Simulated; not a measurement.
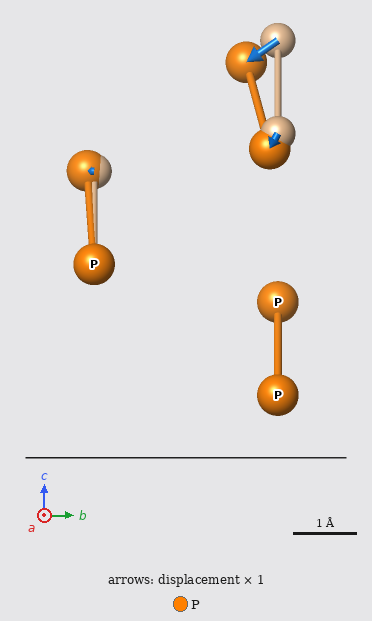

A constrained relaxation of a slab of composition P (cut from the Cmce phase). The starting structure is drawn faded, the final one solid; blue arrows show the displacements, at their true length.

The picture is a ball-and-stick view of the cell of the calculation, outlined in the plane, without the vacuum, seen along the a axis.

Case: clean slab, lower half held. The slab is the (0 0 1) face of P. 6 atoms are held fixed.

The calculation used DFT PBE+D3(BJ), scalar-relativistic, plane waves, PAW.

Input
```yaml
crystal:
  lattice:
    - [6.64504867, 0.0, 0.0]
    - [-1.6612621675, 5.095760436, 0.0]
    - [0.0, 0.0, 22.651074458]
  atoms:
    - { symbol: P, position: [0.4468098271, 0.7872393084, 0.3752581369] }
    - { symbol: P, position: [0.9468098271, 0.7872393084, 0.3752581369] }
    - { symbol: P, position: [0.1968098271, 0.7872393084, 0.4407831892] }
    - { symbol: P, position: [0.6968098271, 0.7872393084, 0.4407831892] }
    - { symbol: P, position: [0.3031901729, 0.2127606916, 0.4672374739] }
    - { symbol: P, position: [0.8031901729, 0.2127606916, 0.4672374739] }
    - { symbol: P, position: [0.0531901729, 0.2127606916, 0.5327625261] }
    - { symbol: P, position: [0.5531901729, 0.2127606916, 0.5327625261] }
    - { symbol: P, position: [0.4468098271, 0.7872393084, 0.5592168108] }
    - { symbol: P, position: [0.9468098271, 0.7872393084, 0.5592168108] }
    - { symbol: P, position: [0.1968098271, 0.7872393084, 0.6247418631] }
    - { symbol: P, position: [0.6968098271, 0.7872393084, 0.6247418631] }
basis:
  ecutwfc: 420
kpoints:
  mp_grid: { grid: [5, 6, 1] }
hamiltonian:
  xc: pbe
  dispersion: d3bj
scf:
  occupations: { method: gaussian, width: 0.1 }
output:
  forces: true
  eigenvalues: true
  write_density: true
  write_potential: true
  elf: true
  volumetric_format: npy
relax:
  adjacent_minimum: "off"
  f_tol: 0.03
  max_steps: 70
  constraints: [{ sites: [0, 1, 2, 3, 4, 5] }]
efield:
  axis: 3
  dipole_correction: true
  ramp_width: 0.04
```

Run as
```bash
dft run input.yaml --threads 2 --pin off --max-ram 5120MiB --backend cpu --events-out ev --progress --plain --runs-dir out
```

> Describe the change and its energy.

The energy falls by 0.191 eV per cell of the calculation in 5 accepted moves (6 points after the start). Largest force component left free by the constraints: 0.92 eV/Å at the start, 0.014 eV/Å at the end. 1 step only repeated the SCF at the same geometry. The largest moves, 0.61 Å, are those of P11 and P12. P11 goes at 55° to the normal (−c side). The cell doesn't change. Among the contacts that change: P10–P11 2.228 → 2.188 Å, P7–P10 2.250 → 2.219 Å, P5–P7 2.228 → 2.235 Å. Among the angles between lasting bonds that change: P8–P9–P11 100.2° → 105.7°, P8–P9–P12 100.2° → 105.5°, P3–P5–P7 100.2° → 97.6°.
